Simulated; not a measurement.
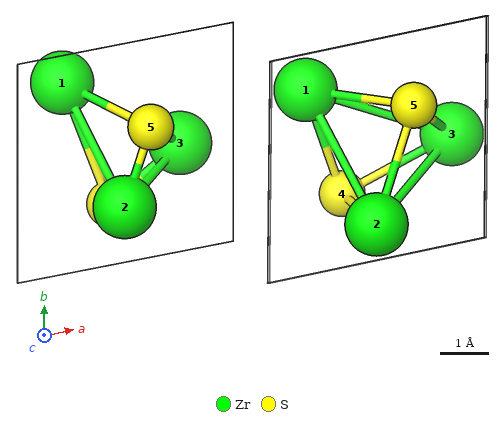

Two geometries of crystalline Zr3S2 (set up in P1), drawn at one scale. One is the start of a relaxation, the other its converged end. Style: ball-and-stick. Shown: the cell of the calculation, along the c axis.

These are results of an electronic-structure code, DFT PBE, scalar-relativistic, plane waves, PAW, not measurements. Set-up: plane-wave cutoff 420 eV; k-point mesh 6 × 6 × 6; occupations gaussian; smearing width 0.15 eV; no spin polarisation; cell and atoms relaxed; force threshold 0.01 eV/Å; at most 80 steps.

Which one is relaxed?

The right one is the relaxed one. Case: all atoms moved at random, sigma 0.4 Å for each component, cell strained at random, sigma 0.01; relaxed back. Zr3 moves most relative to the cell: 0.49 Å along [1 0 −1]. Largest moves by element: Zr 0.49 Å, S 0.46 Å. The volume changes by +0.8 %, with a 4.815 → 4.827 Å (+0.2 %), b 4.769 → 4.827 Å (+1.2 %), c 4.865 → 4.827 Å (−0.8 %), α 73.4° → 73.7°, β 72.6° → 73.7°, γ 74.9° → 73.7°. Among the contacts that change: Zr2–S5 1.787 → 2.609 Å, Zr2–Zr3 2.576 → 3.390 Å, Zr1–Zr3 4.109 → 3.318 Å, Zr3–S4 3.280 → 2.600 Å. New near contacts form, among them: Zr1–S5 (3.22 → 2.60 Å), Zr2–S5 (3.13 → 2.60 Å), Zr3–S4 (3.28 → 2.60 Å). Among the angles between lasting bonds that change: Zr2–S4–Zr2 164.8° → 135.8°, Zr1–S4–Zr2 110.7° → 136.8°, Zr1–S4–Zr2 105.0° → 83.9°. The space group (tolerance 0.01 Å) goes from P1 (No. 1) to R32 (No. 155). The energy falls by 12.487 eV per cell of the calculation in 7 accepted moves (8 points after the start). The largest force component goes from 21 to 0.00023 eV/Å. The pressure goes from 53.03 to −0.03 GPa. The SCF was repeated once at an unchanged geometry on a basis and grid sized afresh for the cell, which shifted the energy by 0.2 meV per cell of the calculation at most. The run took 54 s on 2 threads of AMD EPYC 9R45 96-Core Processor (Zen 5) (shared host), peak memory 0.61 GiB.
